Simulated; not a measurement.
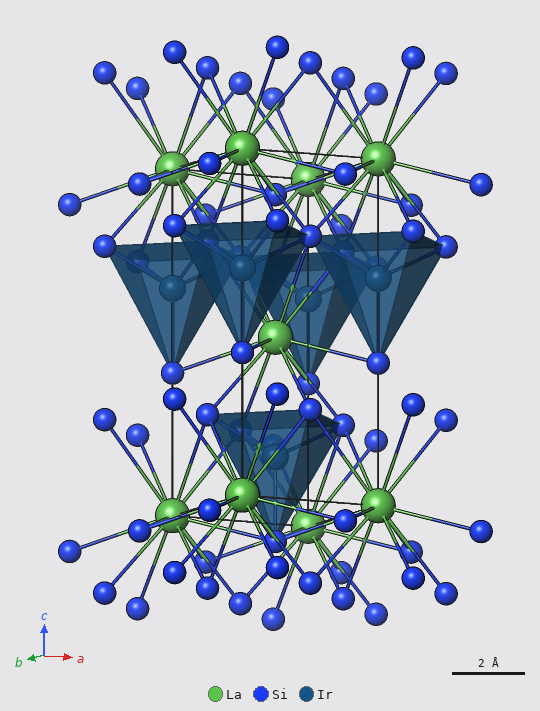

Polyhedral drawing of the structure, looking from a general direction. The frame is the conventional unit cell; atoms at its boundary are shown with their periodic copies. A few atoms beyond the faces are included. Cell: a = 4.278 Å, b = 4.278 Å, c = 9.830 Å, α = 90.00°, β = 90.00°, γ = 90.00°.

- The formula is LaSi₃Ir.
- The symmetry is that of I4mm (No. 107), on a body-centred tetragonal lattice.
- The cell comprises 2 formula units: 2 La, 6 Si, 2 Ir.

Provenance: a structure as deposited in the Crystallography Open Database. Earlier steps of the study may have refined or changed the cell and positions. It was run through an electronic-structure code as a DFT input.

The run behind this (5 atoms in its input) needed 5.1 min of wall time on 2 threads of Intel Xeon Platinum 8488C (Sapphire Rapids). The host was shared with other jobs. The program was a development build.
